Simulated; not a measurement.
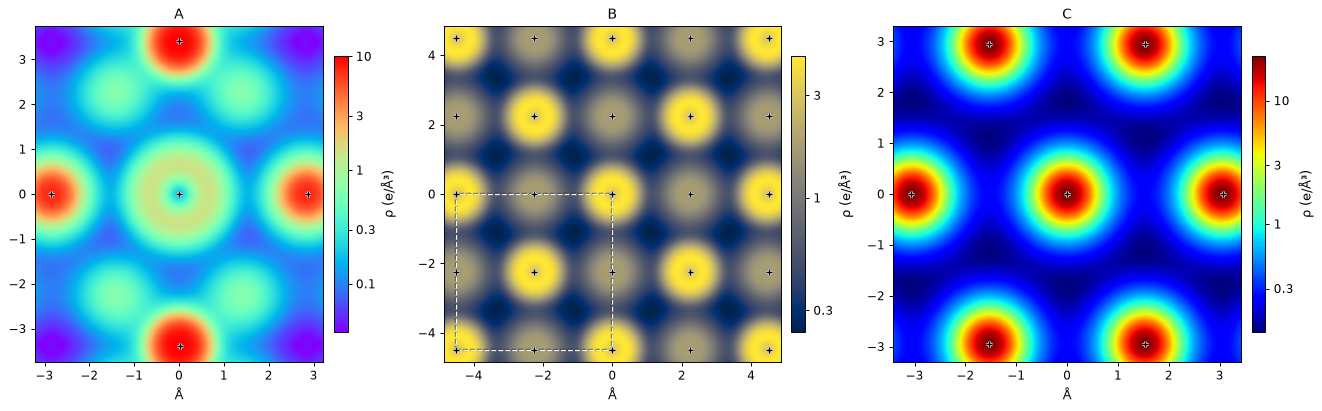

The valence pseudo-density of 3 systems, each on a plane through atoms (crosses mark nuclei in the plane).

Method: DFT, PBEsol, PAW with the program's default frozen-core files, scalar-relativistic.

System 1: BaTiO₃, the (100) plane of the standardised cell. Space group C2/m; changed on purpose from its base cell (equal xy, yz and zx shear strains of -2 %, PAW files); computed pressure about −4 GPa in this cell; computed without spin polarisation.

System 2: TaC, the (100) plane of the conventional cell. Space group Fm-3m; computed pressure about −12 GPa in this cell; computed without spin polarisation.

System 3: Sb, the (011̄) plane of the conventional cell. Space group I4/mmm; computed pressure about 8 GPa in this cell; computed without spin polarisation.

```
CELL_PARAMETERS angstrom
3.06903 0.00000 0.00000
0.00000 3.06903 0.00000
0.00000 0.00000 5.05728
ATOMIC_POSITIONS crystal
Sb 0.00000 0.00000 0.00000
Sb 0.50000 0.50000 0.50000
```

Question: Which map belongs to which system?

Answer: Panel A is system 1, BaTiO₃: the plane holds Ba, Ti and O. Ba–O (2.86 Å): the density is about 0.18 e/Å³ at the midpoint. Panel B is system 2, TaC: the plane holds Ta and C. Ta–C (2.25 Å): the density is about 0.55 e/Å³ at the midpoint. Panel C is system 3, Sb: the plane holds Sb. Sb–Sb (3.07 Å): ρ at the midpoint is about 0.25 e/Å³.

Cost: 3 timed runs behind this needed 3.4 to 13 s of wall time each, on 1 to 2 threads of Arm Neoverse V2 or Intel Xeon Platinum 8488C (Sapphire Rapids). Launch command of the longest: `dft run input.yaml --threads 1 --pin off --max-ram 3072MiB --backend cpu --events-out ev --progress --plain --runs-dir out`. The hosts were shared, so the times are rough. The program was a development build.
